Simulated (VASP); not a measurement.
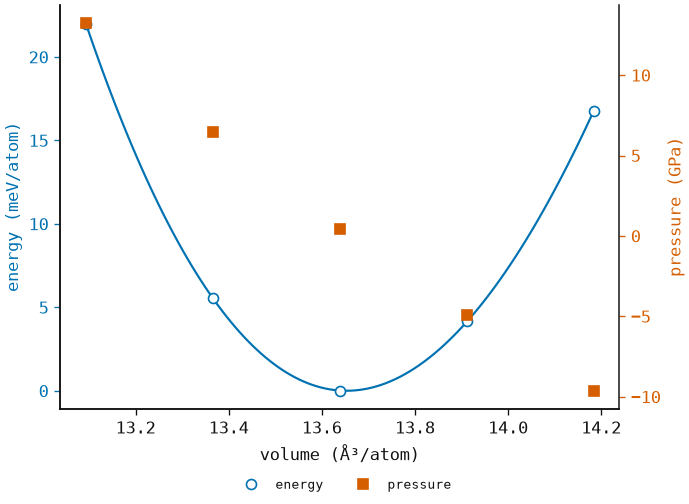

The picture above shows the energy and pressure against volume for Rh, space group Fm-3m (No. 225).

Cell as given: a = 2.682 Å, b = 2.682 Å, c = 2.682 Å, α = 60.00°, β = 60.00°, γ = 60.00°; 1 atom.

Computed with VASP 6.6.1: plane-wave DFT, no spin polarisation; energies at scaled volumes of the given cell, shape and fractions fixed, counted from the fit's minimum, third-order Birch-Murnaghan fit. Level: PBE with D3(BJ).

- k mesh: 10×10×10
- occupations: Fermi–Dirac
- smearing width: 0.05 eV
- potentials: VASP PAW PBE potentials, recommended
- wave cutoff: 520 eV

Tabulate the plotted points.

| volume (Å³/atom) | energy (meV/atom) | pressure (GPa) |
| --- | --- | --- |
| 13.09 | 21.99 | 13.23 |
| 13.37 | 5.54 | 6.45 |
| 13.64 | 0.01 | 0.44 |
| 13.91 | 4.15 | −4.89 |
| 14.18 | 16.79 | −9.63 |

Run times: 4 timed runs behind this (PBE+D3(BJ) equation of state) took 6.5 to 34 s of wall time each, on one MPI rank of Intel Xeon Platinum 8259CL (Skylake/Cascade Lake). Launch command: `mpirun -np 1 vasp_std > vasp.out`. The hosts were shared with other jobs.
